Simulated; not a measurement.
Consider SiO2.

Input

```
crystal:
  lattice:
    - [3.751550045, -8.099072755, 0.0]
    - [3.751550045, 8.099072755, 0.0]
    - [0.0, 0.0, 5.23004209]
  atoms:
    - { symbol: Si, position: [0.01037422, 0.402688, 0.25] }
    - { symbol: Si, position: [0.402688, 0.01037422, 0.75] }
    - { symbol: Si, position: [0.597312, 0.98962578, 0.25] }
    - { symbol: Si, position: [0.98962578, 0.597312, 0.75] }
    - { symbol: Si, position: [0.44309388, 0.55690612, 0.25] }
    - { symbol: Si, position: [0.55690612, 0.44309388, 0.75] }
    - { symbol: O, position: [0.0, 0.5, 0.5] }
    - { symbol: O, position: [0.5, 0.0, 0.5] }
    - { symbol: O, position: [0.5, 0.0, 0.0] }
    - { symbol: O, position: [0.0, 0.5, 0.0] }
    - { symbol: O, position: [0.21035351, 0.43715357, 0.25] }
    - { symbol: O, position: [0.43715357, 0.21035351, 0.75] }
    - { symbol: O, position: [0.56284643, 0.78964649, 0.25] }
    - { symbol: O, position: [0.78964649, 0.56284643, 0.75] }
    - { symbol: O, position: [0.83011943, 0.16988057, 0.25] }
    - { symbol: O, position: [0.16988057, 0.83011943, 0.75] }
    - { symbol: O, position: [0.5, 0.5, 0.0] }
    - { symbol: O, position: [0.5, 0.5, 0.5] }
basis:
  ecutwfc: 420
kpoints:
  mp_grid: { grid: [4, 4, 6] }
hamiltonian:
  xc: pbesol
scf:
  occupations: { method: gaussian, width: 0.02 }
output:
  forces: true
  stress: true
  eigenvalues: true
  write_density: true
  write_potential: true
  elf: true
  volumetric_format: npy
relax:
  adjacent_minimum: "off"
  f_tol: 0.005
  max_steps: 80
  cell: { stress_tol: 0.05 }
```

Launched as:

```sh
dft run input.yaml --threads 4 --pin off --max-ram 9216MiB --backend cpu --events-out ev --progress --plain --runs-dir out
```

Below, planes, directions and counts refer to the conventional cell (a = 7.53 Å, b = 16.26 Å, c = 5.25 Å, α = 90.00°, β = 90.00°, γ = 90.00°).

The fields are those of the run's last geometry, not of the input's.

Space group Cmcm; a cell that goes back to a database of computed crystals (as listed there, or changed since), not necessarily the ambient phase.

All numbers below come from an electronic-structure code, DFT PBEsol, scalar-relativistic, plane waves, PAW.

**What can the converged valence pseudo-density and electron localisation function tell about the bonding?**

Si–O (1.61 Å): ρ at the midpoint is about 1.2 e/Å³; the ELF peaks at about 0.85 between the atoms (a polar covalent bond).

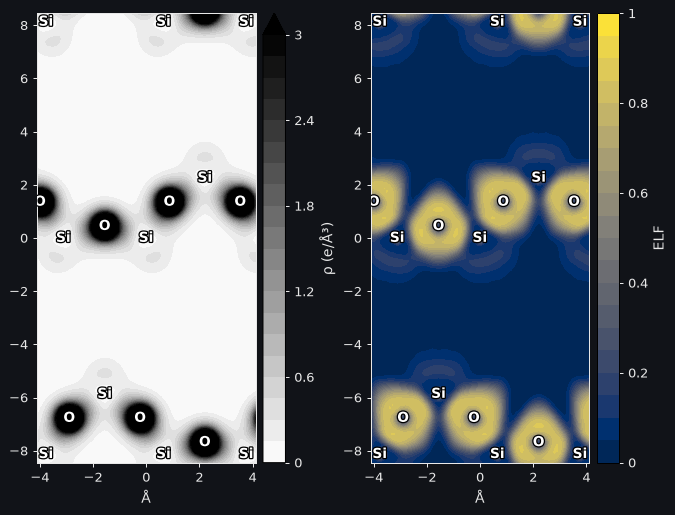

Computed valence pseudo-density and electron localisation function on the (001) plane of the conventional cell, in this order. 

In a PAW calculation such maps are meaningful between the atoms, not at the nuclei.

The PBEsol cell relaxation behind this (18 atoms in its input) needed 88 s of wall time on 4 threads of Arm Neoverse V2, with a peak memory of 1.1 GiB. The host was shared, so the time is rough. The program was a development build.
